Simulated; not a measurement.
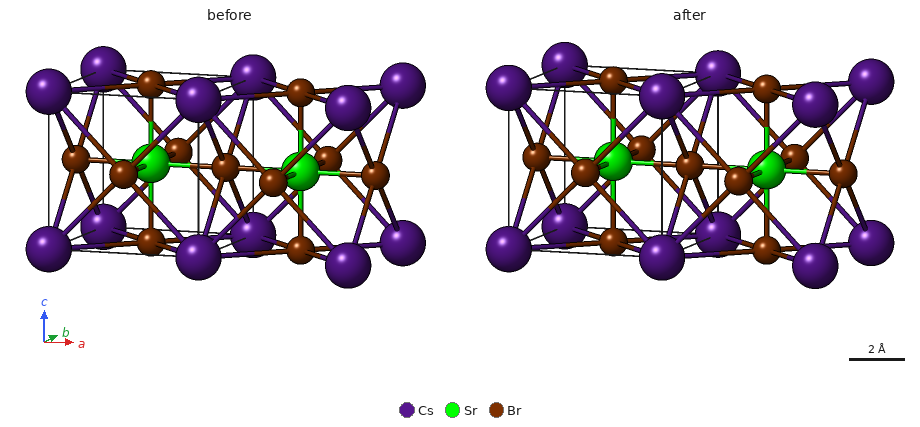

The structure of a crystal of CsSrBr3 (a generated structure, set up in Pm-3m) before (left) and after (right) a relaxation, at one scale.

Style: ball-and-stick. Shown: the cell of the calculation, repeated 2 × 1 × 1 with one cell outlined, slightly off an axis.

Case: Cd → Sr on all its sites, cell and atoms relaxed.

Level of theory: DFT PBE, scalar-relativistic, plane waves, PAW.

Input file:
```yaml
crystal:
  lattice:
    - [5.874458622, 0.0, 0.0]
    - [0.0, 5.874458622, 0.0]
    - [0.0, 0.0, 5.874458622]
  atoms:
    - { symbol: Cs, position: [0.0, 0.0, 0.0] }
    - { symbol: Sr, position: [0.5, 0.5, 0.5] }
    - { symbol: Br, position: [0.0, 0.5, 0.5] }
    - { symbol: Br, position: [0.5, 0.0, 0.5] }
    - { symbol: Br, position: [0.5, 0.5, 0.0] }
basis:
  ecutwfc: 420
kpoints:
  mp_grid: { grid: [4, 4, 4] }
hamiltonian:
  xc: pbe
scf:
  occupations: { method: gaussian, width: 0.02 }
output:
  forces: true
  stress: true
  eigenvalues: true
  write_density: true
  write_potential: true
  elf: true
  volumetric_format: npy
relax:
  adjacent_minimum: "off"
  f_tol: 0.01
  max_steps: 60
  cell: { stress_tol: 0.1 }
```

Launched with:
```bash
dft run input.yaml --threads 1 --pin off --max-ram 2560MiB --backend cpu --events-out ev --progress --plain --runs-dir out
```

Describe what moved and what it gained.

Answer. The atoms keep their places relative to the cell (all moves are under 0.005 Å). The drawn cell changes as follows: a = b = c 5.874 → 6.014 Å (+2.4 %); the volume changes by +7.3 %. Among the contacts that change: Cs1–Br3 4.154 → 4.252 Å, Sr2–Br3 2.937 → 3.007 Å. The space group stays Pm-3m (No. 221). The energy falls by 13.5 meV per atom in 2 accepted moves (3 points after the start). All forces vanish by symmetry, so only the cell relaxes. Pressure: 1.48 GPa at the start and 0.07 GPa at the end. The SCF was repeated once at an unchanged geometry on a basis and grid sized afresh for the cell, which shifted the energy by 0.1 meV per atom at most.

Cost: the PBE cell relaxation behind this (5 atoms in its input) needed 10 s (wall time) on one thread of Intel Xeon 6975P-C (Granite Rapids), with a peak memory of 0.49 GiB. The host was shared, so the time is rough. The program was a development build.
